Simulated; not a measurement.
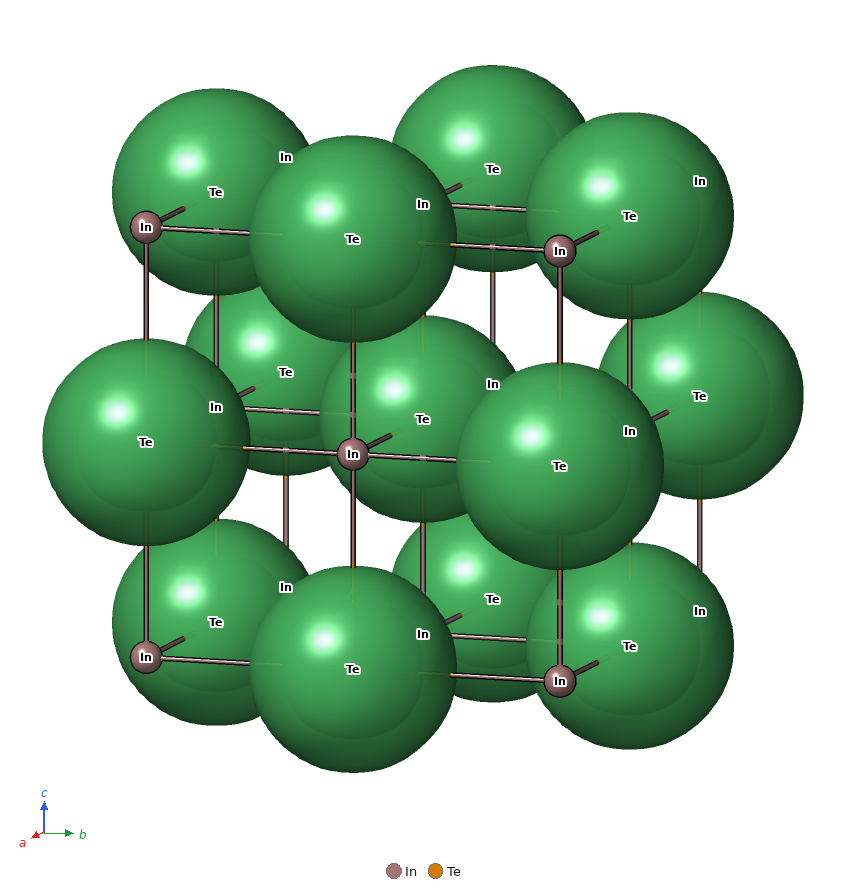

InTe. Isosurface of the electron localisation function at 0.55 (green), seen slightly off an axis. Core shells and regions of very low density are left out. Sticks mark near contacts.

Space group Fm-3m; computed without spin polarisation.

Level of theory: DFT PBE, scalar-relativistic, plane waves, PAW.

In a PAW calculation such maps are meaningful between the atoms, not at the nuclei.

Describe the localisation domains.

The surface consists of four regions wrapped around Te (the valence shell of each), counted in one cell of 8 atoms. Regions shared between cells count once.

Values along some short contacts:
In–Te (3.14 Å): the ELF peaks at about 0.65 in the valence shell of Te, 1.3 Å from its nucleus, and drops to about 0.20 between the two atoms.

Does the calculation give a band gap?

It is metallic or semimetallic at this level of theory: no gap opens.

A run of the PBE cell relaxation behind this (2 atoms in its input) took 29 s of wall time on one thread of Arm Neoverse V1. The host was shared, so the time is rough. The program was a development build.
